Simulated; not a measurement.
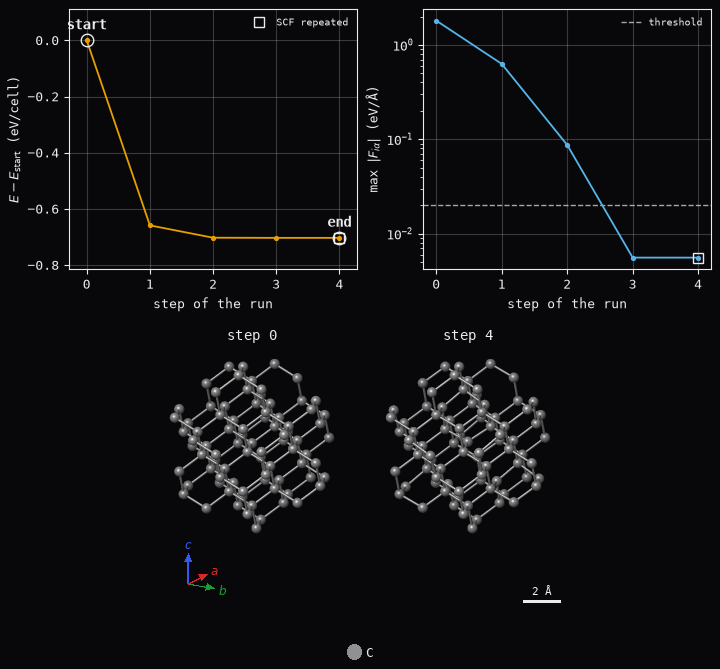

First and last geometry of a relaxation of a defect cell of composition C, with the history of the run. The picture is a ball-and-stick view of the atoms within 5.0 Å of the atom that moves most (axes of the conventional cell (4 times the calculation's cell)), seen from a free direction. Lengths and directions refer to the drawn axes.

Case: C vacancy, atoms relaxed.

Computed with DFT PBE, scalar-relativistic, plane waves, PAW. (plane-wave cutoff 420 eV; k-point mesh 4 × 4 × 4; occupations gaussian; smearing width 0.05 eV; no spin polarisation; atoms relaxed in a fixed cell; force threshold 0.02 eV/Å; at most 50 steps)

**What do the curves and the structures tell?**

It converged. The largest moves, 0.11 Å, are those of C atoms. The cell doesn't change. Near-neighbour distances that change, for instance: C–C 1.546 → 1.517 Å. Bond angles that change, for instance: C–C–C 109.5° → 101.4°, C–C–C 109.5° → 113.2°. The energy falls by 0.703 eV per cell of the calculation in 3 accepted moves (4 points after the start). The largest force component goes from 1.8 to 0.0056 eV/Å. 1 step only repeated the SCF at the same geometry.

```csv
step,"E − E(0), meV/atom","largest force component, eV/Å",note
0,0.00,1.8109,
1,-43.91,0.6296,
2,-46.83,0.0872,
3,-46.87,0.0056,
4,-46.87,0.0056,"same geometry, SCF repeated"
```

Limits of the set-up: the periodic images lie only 5.1 Å apart, so the values are limited by the cell's size.

Time and hardware: the PBE relaxation behind this (15 atoms in its input) took 5 s (wall time) on 4 threads of Intel Xeon Platinum 8488C (Sapphire Rapids), with a peak memory of 0.44 GiB. Command: `dft run input.yaml --threads 4 --pin off --max-ram 9216MiB --backend cpu --events-out ev --progress --plain --runs-dir out`. The host was shared, and the program was a development build.
